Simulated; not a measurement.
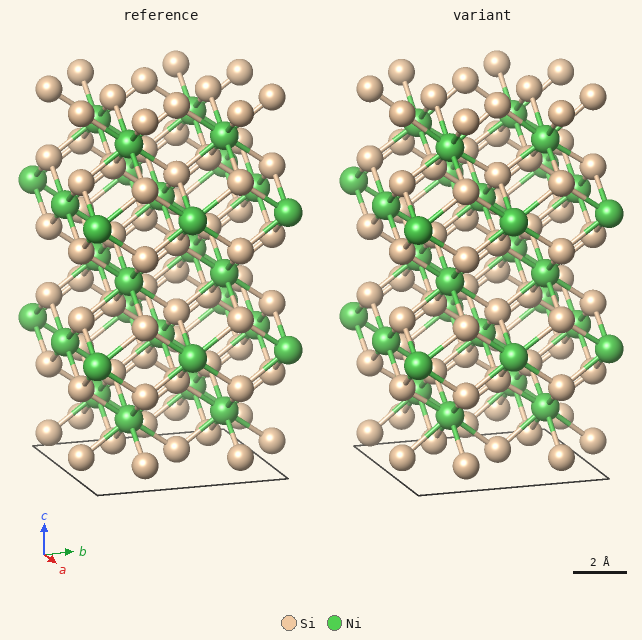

Left: a (1 0 0) slab of Si2Ni as cut from the relaxed bulk. Right: the same structure after one change, at the same scale. Style: ball-and-stick. Shown: the 2 × 2 repeat of the cell, outlined in the plane, without the vacuum, slightly off an axis.

These are results of DFT PBEsol, scalar-relativistic, plane waves, PAW, not measurements. (plane-wave cutoff 420 eV; occupations gaussian; smearing width 0.1 eV; no spin polarisation) The k-mesh is chosen for each cell (9×9×13, 9×9×1).

The atoms of the slab are relaxed at the bulk's in-plane cell.

Question: What does the change do?

Answer: The slab isn't stoichiometric; relaxing it gains 0.092 J/m². The top spacing, between the Si2 and Ni planes, goes from 1.35 to 1.49 Å (+10.8 %), the bottom one (Si2 to Ni) from 1.35 to 1.49 Å (+10.8 %). The cell stays as it was. The largest moves relative to the structure's centre, 0.14 Å, are those of Ni atoms. Largest moves by element: Ni 0.14 Å, Si 0.04 Å. Some distances before and after: Ni–Si 2.335 → 2.278 to 2.422 Å.

Limits of the set-up: an element that often carries a moment was run without spin polarisation.

Wall times, where recorded: PBEsol single point (2 runs, 3 to 17 atoms), 2 to 12 s each; PBEsol relaxation (17 atoms), 73 s. They ran on 2 threads of AMD EPYC 9R45 (Zen 5). Each time covers all that its run computed. The hosts were shared with other jobs. The program was a development build.
